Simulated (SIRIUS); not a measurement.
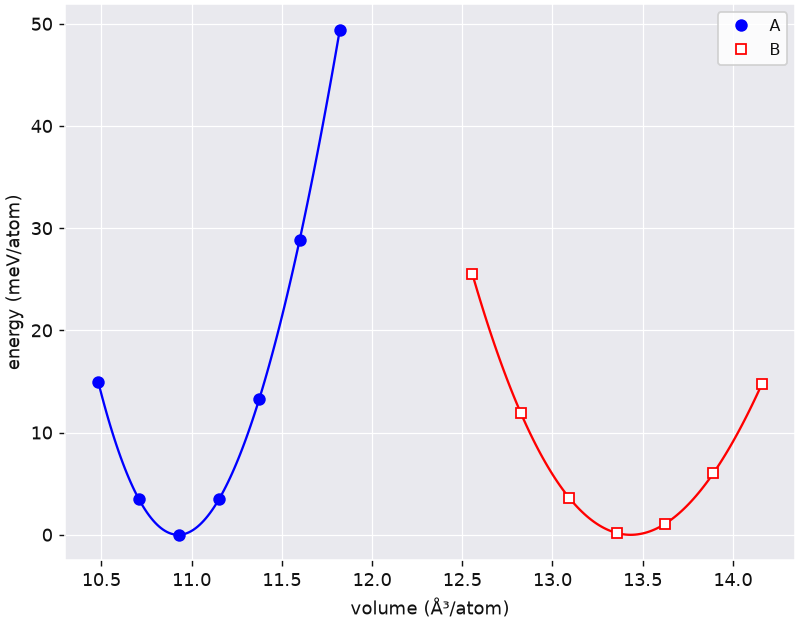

The figure compares two calculations of the energy against volume, each curve from its own zero. The first is for HfO₂, space group Fm-3m (No. 225).

The cell holds 3 atoms.

Calculation (SIRIUS 7.12.0): plane-wave DFT, no spin polarisation; energies at scaled volumes of the given cell, shape and fractions fixed, counted from the fit's minimum, third-order Birch-Murnaghan fit. Level: PBE.

- k mesh: 9×9×9
- occupations: Fermi–Dirac
- smearing width: 0.05 eV
- potentials: dojo sr pbe 0.4.1 standard
- wave cutoff: 1152 eV
- density cutoff: 4606 eV

In the second, O is replaced by B on all its sites, which gives HfB₂ in the same structure. The second calculation uses wave cutoff 1053.625 eV.

Which of A and B is the second calculation, and what did the change do?

B. The equilibrium volume rises from 10.93 to 13.43 Å³/atom (+23 %) and the bulk modulus falls from 248 to 130 GPa (−48 %).

V0 and the bulk modulus come from third-order Birch–Murnaghan fits.

Cost: of two timed runs behind this (PBE equation of state; inputs of 3 atoms), the shorter needed 4.5 min of wall time and the longer 6.2 min, on one thread of Arm Neoverse V1 or Intel Xeon 6975P-C (Granite Rapids). The hosts were shared with other jobs, which can slow a run.
